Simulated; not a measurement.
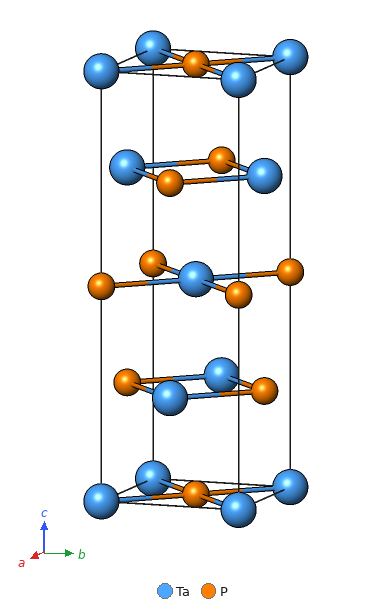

A ball-and-stick rendering, viewed slightly off an axis. Thin lines show the conventional unit cell, with boundary atoms drawn in all their periodic places. Cell: a = 3.50 Å, b = 3.50 Å, c = 10.42 Å, α = 90.00°, β = 90.00°, γ = 90.00°.

The model was built from a structure as deposited in the Crystallography Open Database. Earlier steps of the study may have refined or changed the cell and positions. It was run through an electronic-structure code as a DFT input.

Summary of the structure:

Answer. The stoichiometry is TaP. The structure has I4_1/amd (No. 141) symmetry and a body-centred tetragonal lattice. The cell comprises 4 formula units: 4 Ta, 4 P. Neighbours within bonding distance: Ta 4 and P 4. Not all metal-metal contacts are counted.

Calculation details: unnamed code, DFT PBE, scalar-relativistic, plane waves, PAW; plane-wave cutoff 420 eV, k-points about 0.16 Å⁻¹ apart, Gaussian smearing of 0.1 eV, no spin polarisation.

Classify it as metallic or gapped, with the value.

Answer. A metal: bands cross the Fermi level.

How charged are the atoms, by the Bader scheme?

Answer. Ta +1.09 e; P -1.09 e.

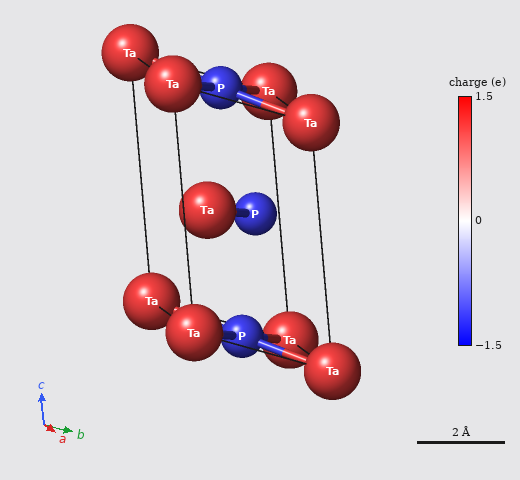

The atoms coloured by those charges. The run's cell of 4 atoms is drawn in a reduced setting, so axes and origin can differ from the first picture.

Do the forces and the stress vanish for this geometry?

Answer. Yes. All forces vanish to within 0.01 eV/Å. The pressure is 0.0 GPa, close to zero.

Cost: the PBE single point behind this (4 atoms in its input) took 3.7 min of wall time on one thread of AMD EPYC 7R43 (Zen 3). Command: `dft run input.yaml --threads 1 --pin off --max-ram 2560MiB --backend cpu --events-out ev --progress --plain --runs-dir out`. The host was shared, and the program was a development build.
